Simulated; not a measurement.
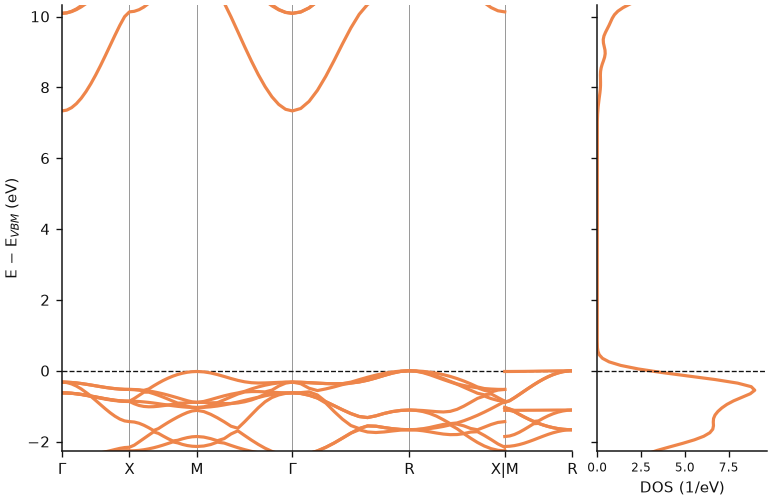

Band structure and density of states. Energies are counted from the top of the valence band. The DOS curve is built from the levels of the k mesh with Gaussians 0.55 eV wide, which also blur the band edges; ripples of that width can come from the mesh.

What lattice type does the k path imply?

A simple cubic lattice: the path Γ–X–M–Γ–R–X|M–R runs through the special points of its Brillouin zone.

System: cubic perovskite-type KMgF3, space group Pm-3m (No. 221), 5 atoms in the cell, another cell of the same crystal, with 5 atoms.

```cif
data_structure
_symmetry_space_group_name_H-M 'P 1'
_symmetry_Int_Tables_number 1
_cell_length_a 3.9859
_cell_length_b 3.9859
_cell_length_c 3.9859
_cell_angle_alpha 90.000
_cell_angle_beta 90.000
_cell_angle_gamma 90.000
_cell_volume 63.33
loop_
_atom_site_label
_atom_site_type_symbol
_atom_site_fract_x
_atom_site_fract_y
_atom_site_fract_z
_atom_site_occupancy
K1 K 0.50000 0.50000 0.50000 1
Mg1 Mg 0.00000 0.00000 0.00000 1
F1 F 0.00000 0.00000 0.50000 1
F2 F 0.50000 0.00000 0.00000 1
F3 F 0.00000 0.50000 0.00000 1
```

PBE, built-in PAW, no spin polarisation, no spin-orbit coupling, 7×7×7 k mesh, 420 eV cutoff, Gaussian smearing of 0.01 eV.

Read off the fundamental gap and say whether it is direct.

The bands leave a gap. The gap along this path is 7.33 eV and indirect, from the valence-band top at R to the conduction-band bottom at Γ; the smallest direct gap is 7.66 eV, at Γ. At M the top valence band lies only 0.02 eV lower.

Where is the tallest peak of the filled states in the window?

Within the window shown, the tallest peak of the filled states lies 0.5 eV under the valence-band top, at about 9 states per eV and cell.

What are the direct gaps at Γ and X?

The direct gaps are 7.66 eV at Γ and 10.66 eV at X.

LDA, GGA and most meta-GGA functionals understate gaps. The cell is at 4 GPa in this functional.

Time and hardware: the PBE band structure behind this (5 atoms in its input) took 3.5 s of wall time on 2 threads of Arm Neoverse V2. The command was `dft run input.yaml --threads 2 --pin off --max-ram 5632MiB --backend cpu --events-out ev --progress --plain --runs-dir out`. The host was shared with other jobs. The program was a development build.
